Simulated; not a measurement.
AlCo: several calculations on one system

Part 1: Relaxation

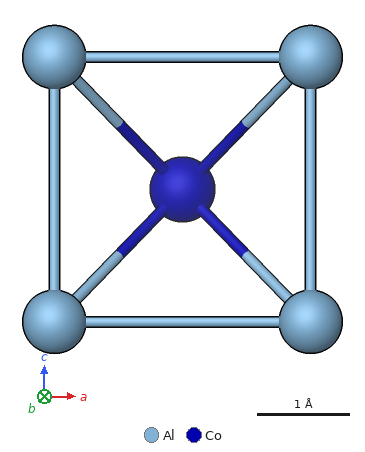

This is the input geometry for a relaxation of a crystal of AlCo (set up in P4/mmm). Style: ball-and-stick. Shown: the cell of the calculation, along the b axis.

Case: biaxial strain in the a-b plane of -2.0 %; c and atoms relaxed.

Level of theory: DFT PBE, scalar-relativistic, plane waves, PAW.

The input:
```yaml
crystal:
  lattice:
    - [2.7948643663, 0.0, 0.0]
    - [0.0, 2.7948643663, 0.0]
    - [0.0, 0.0, 2.8861252435]
  atoms:
    - { symbol: Al, position: [0.0, 0.0, 0.0] }
    - { symbol: Co, position: [0.5, 0.5, 0.5] }
basis:
  ecutwfc: 420
kpoints:
  mp_grid: { grid: [18, 18, 18] }
hamiltonian:
  xc: pbe
scf:
  occupations: { method: gaussian, width: 0.1 }
output:
  forces: true
  stress: true
  eigenvalues: true
relax:
  adjacent_minimum: "off"
  f_tol: 0.008
  max_steps: 40
  cell: { stress_tol: 0.015, fix: [a, b, gamma] }
```

Run as
```bash
dft run input.yaml --threads 1 --pin off --max-ram 2560MiB --backend cpu --events-out ev --progress --plain --runs-dir out
```

> What does the optimiser find from here?

Over 4 accepted moves (6 points after the start) the energy falls by 0.7 meV per atom. All forces vanish by symmetry, so only the cell relaxes. Pressure: 5.56 GPa at the start and 3.90 GPa at the end. At 2 points the geometry stayed and the basis and grid were re-selected for the new cell (energy shift of 0.1 meV per atom at most each time). No atom moves by more than 0.005 Å relative to the cell. Cell: a = b unchanged at 2.795 Å, c 2.886 → 2.912 Å (+0.9 %). Volume +0.9 %. Near-neighbour distances that change, for instance: Co2–Co2 2.886 → 2.912 Å, Al1–Al1 2.886 → 2.912 Å, Al1–Co2 2.447 → 2.455 Å. The space group stays P4/mmm (No. 123).

Step by step:

| step | E − E(0), meV/atom | pressure, GPa | volume, Å³/atom | note |
| --- | --- | --- | --- | --- |
| 0 | 0.00 | 5.56 | 11.272 |  |
| 1 | -0.46 | 4.75 | 11.320 |  |
| 2 | -0.60 | 3.94 | 11.369 |  |
| 3 | -0.60 | 3.90 | 11.371 |  |
| 4 | -0.67 | 3.92 | 11.371 | same geometry, new basis |
| 5 | -0.67 | 3.90 | 11.372 |  |
| 6 | -0.67 | 3.90 | 11.372 | same geometry, new basis |

After the run, drawn alike:

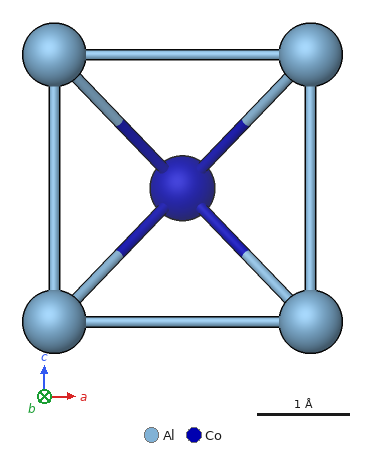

Part 2: Relaxation

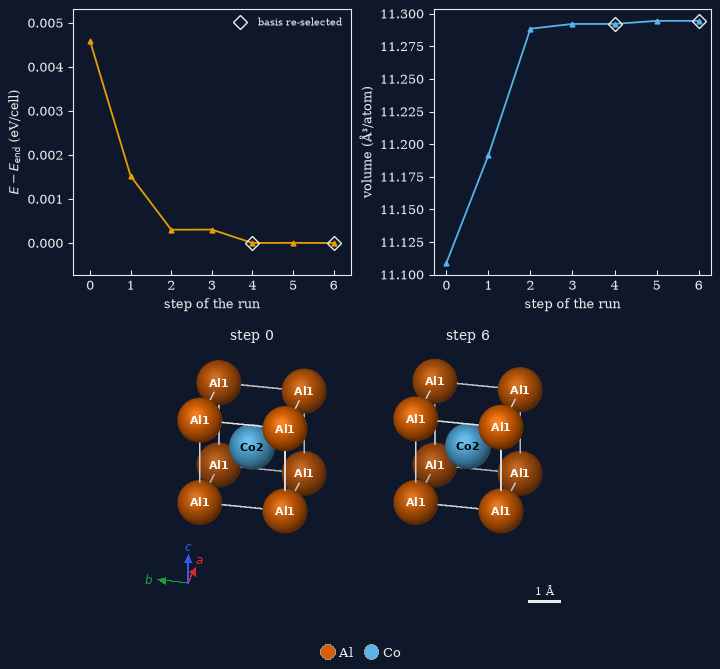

First and last geometry of a relaxation of a crystal of AlCo (set up in P4/mmm), with the history of the run. Style: spheres-only. Shown: the cell of the calculation, from a free direction.

Case: biaxial strain in the a-b plane of -3.0 %; c and atoms relaxed.

These are results of DFT PBE, scalar-relativistic, plane waves, PAW, not measurements. Set-up: plane-wave cutoff 420 eV; k-point mesh 18 × 18 × 18; occupations gaussian; smearing width 0.1 eV; no spin polarisation; cell relaxed at fixed a, b, gamma; force threshold 0.008 eV/Å; at most 40 steps.

### Did the run converge, and what did it change?

It converged. The energy falls by 4.6 meV per cell of the calculation in 4 accepted moves (6 points after the start). All forces vanish by symmetry, so only the cell relaxes. The pressure goes from 8.80 to 5.57 GPa. The SCF was repeated twice at an unchanged geometry on a basis and grid sized afresh for the cell, which shifted the energy by 0.3 meV per cell of the calculation at most. The atoms keep their places relative to the cell (all moves are under 0.005 Å). The drawn cell changes as follows: a = b unchanged at 2.766 Å, c 2.903 → 2.952 Å (+1.7 %); the volume changes by +1.7 %. Some distances before and after: Al1–Co2 2.436 → 2.450 Å. The space group stays P4/mmm (No. 123). The run took 35 s on 1 thread of Intel(R) Xeon(R) 6975P-C (Granite Rapids), on a shared host, peak memory 0.52 GiB.

```json
{"step": "0", "E − E(0), meV/atom": "0.00", "pressure, GPa": "8.80", "volume, Å³/atom": "11.109", "note": ""}
{"step": "1", "E − E(0), meV/atom": "-1.53", "pressure, GPa": "7.32", "volume, Å³/atom": "11.191", "note": ""}
{"step": "2", "E − E(0), meV/atom": "-2.14", "pressure, GPa": "5.65", "volume, Å³/atom": "11.288", "note": ""}
{"step": "3", "E − E(0), meV/atom": "-2.14", "pressure, GPa": "5.59", "volume, Å³/atom": "11.292", "note": ""}
{"step": "4", "E − E(0), meV/atom": "-2.29", "pressure, GPa": "5.61", "volume, Å³/atom": "11.292", "note": "same geometry, new basis"}
{"step": "5", "E − E(0), meV/atom": "-2.29", "pressure, GPa": "5.57", "volume, Å³/atom": "11.294", "note": ""}
{"step": "6", "E − E(0), meV/atom": "-2.29", "pressure, GPa": "5.57", "volume, Å³/atom": "11.294", "note": "same geometry, new basis"}
```

Part 3: Series

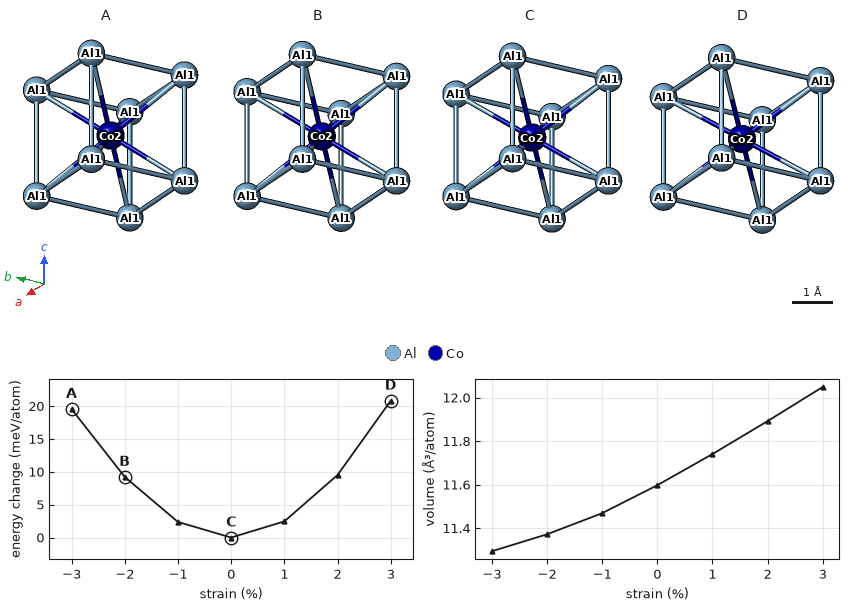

Members of a series of calculations on a crystal of AlCo (set up in Pm-3m), marked on the first curve. Style: ball-and-stick. Shown: the cell of the calculation, from a free direction.

Method: DFT PBE, scalar-relativistic, plane waves, PAW. (plane-wave cutoff 420 eV; k-point mesh 18 × 18 × 18; occupations gaussian; smearing width 0.1 eV; no spin polarisation)

**Which kind of strain is it, and how does the structure respond?**

Biaxial strain in the a–b plane, c and atoms relaxed. A (strain −3.0 %): energy change 19.6 meV/atom, volume 11.29 Å³ per atom. B (strain −2.0 %): energy change 9.2 meV/atom, volume 11.37 Å³ per atom. C (strain 0.0 %): energy change 0.0 meV/atom, volume 11.60 Å³ per atom. D (strain 3.0 %): energy change 20.8 meV/atom, volume 12.05 Å³ per atom. The rest compares A with D. The volume changes by +6.7 %, with a = b 2.766 → 2.937 Å (+6.2 %), c 2.952 → 2.793 Å (−5.4 %). Some distances before and after: Al–Al 2.766 → 2.937 Å, Co–Co 2.766 → 2.937 Å, Al–Al 2.952 → 2.793 Å.

Part 4: Scan

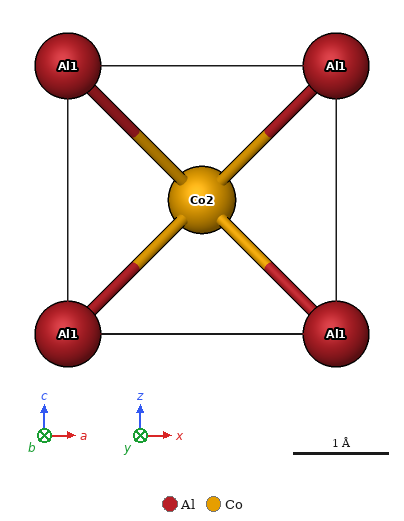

Energy scan for crystalline AlCo (Pm-3m), in which the ratio of the cell's length along z to its lengths across, counted as 1 for the reference, is changed at fixed volume (a tetragonal or Bain path), with the atoms kept at their fractional coordinates. x, y and z are the Cartesian axes of the input. The picture shows the reference cell. Style: ball-and-stick. Shown: the cell of the calculation, along the b axis.

The calculation used DFT PBEsol, scalar-relativistic, plane waves, PAW. Settings: plane-wave cutoff 420 eV; k-point mesh 24 × 24 × 24; occupations gaussian; smearing width 0.15 eV; no spin polarisation. Energies (free energies at the smearing named) are counted from the relaxed crystal.

Input
```yaml
crystal:
  lattice:
    - [2.8225855357, 0.0, 0.0]
    - [0.0, 2.8225855357, 0.0]
    - [0.0, 0.0, 2.8225855357]
  atoms:
    - { symbol: Al, position: [0.0, 0.0, 0.0] }
    - { symbol: Co, position: [0.5, 0.5, 0.5] }
basis:
  ecutwfc: 420
kpoints:
  mp_grid: { grid: [24, 24, 24] }
hamiltonian:
  xc: pbesol
scf:
  occupations: { method: gaussian, width: 0.15 }
output:
  forces: true
  stress: true
  eigenvalues: true
```

Command:
```bash
dft run input.yaml --threads 1 --pin off --max-ram 2560MiB --backend cpu --events-out ev --progress --plain --runs-dir out
```

Q: What energies does the calculation give (the relative ratio: 0.650, 0.707, 0.780, 0.850, 0.920, 0.960, 1.000, 1.050, 1.100, 1.200, 1.300, 1.414, 1.500)?

A:
| axial ratio over its reference value | energy change (meV/atom) |
| --- | --- |
| 0.650 | 1194 |
| 0.707 | 743 |
| 0.780 | 365 |
| 0.850 | 145 |
| 0.920 | 35 |
| 0.960 | 8 |
| 1.000 | 0 |
| 1.050 | 8 |
| 1.100 | 28 |
| 1.200 | 88 |
| 1.300 | 160 |
| 1.414 | 262 |
| 1.500 | 360 |

The lowest computed point lies at the relative ratio 1.00 (0 meV/atom). At the ends of the scan the energy is 1194 meV/atom (0.65) and 360 meV/atom (1.50). The distortion takes the space group from Pm-3m to P4/mmm. At the relative ratio 1.50 the cell of the drawing goes a 2.823 → 2.466 Å, b 2.823 → 2.466 Å, c 2.823 → 3.699 Å.

As a plot:

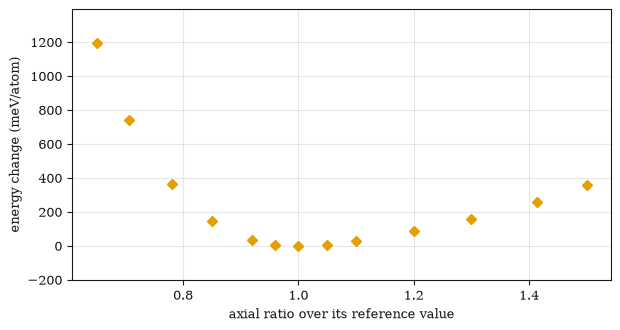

Part 5: Scan

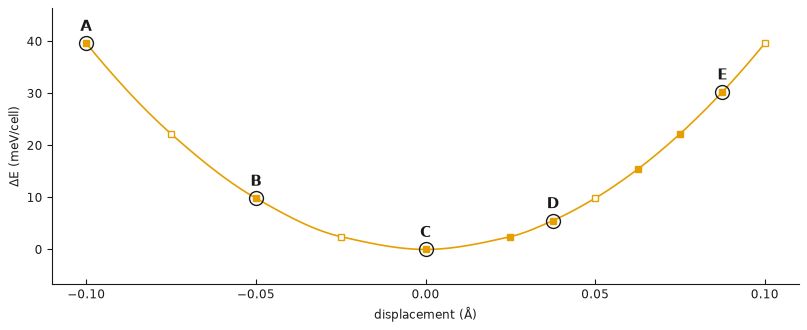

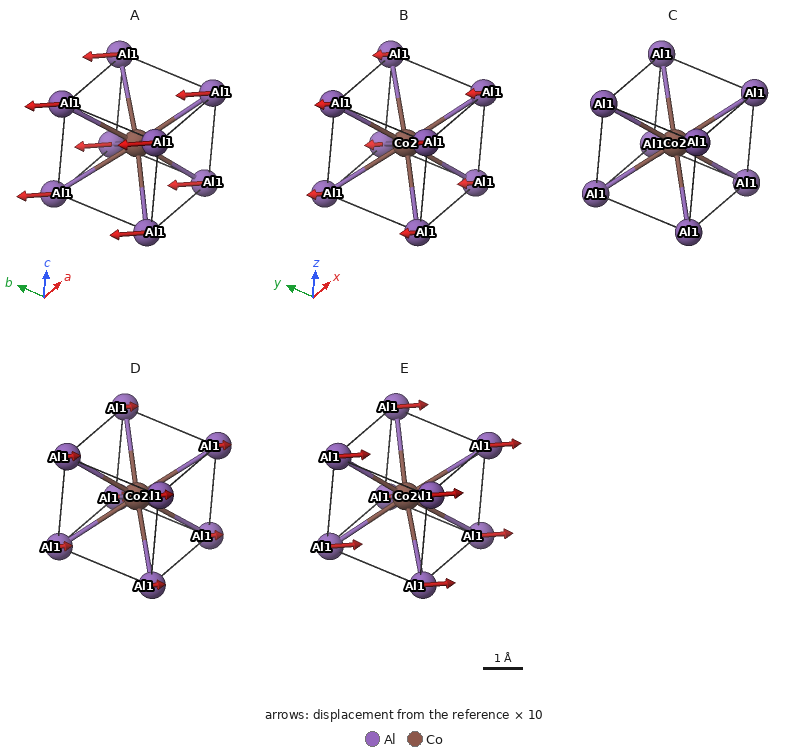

A crystal of AlCo (Pm-3m): the whole Al sublattice is shifted rigidly, along Cartesian [1 -1 0], all else fixed. The lettered frames are marked on the plot. Hollow markers are points alike by symmetry, not computed again. The picture is a ball-and-stick view of the cell of the calculation, seen from a free direction. Red arrows: displacements from the reference.

Level of theory: DFT PBEsol, scalar-relativistic, plane waves, PAW. Settings: plane-wave cutoff 420 eV; k-point mesh 22 × 22 × 22; occupations gaussian; smearing width 0.15 eV; no spin polarisation. Energies (free energies at the smearing named) are counted from the relaxed crystal.

Q: Describe the profile.

A: The lowest computed point lies at the displacement 0.00 Å (0.0 meV/cell). A fit over the points gives a curvature at zero of about 7.9 eV/Å² per cell. The well is symmetric. At the highest point the shortest interatomic distance is 2.36 Å, against 2.44 Å in the reference. The distortion takes the space group from Pm-3m to Amm2.
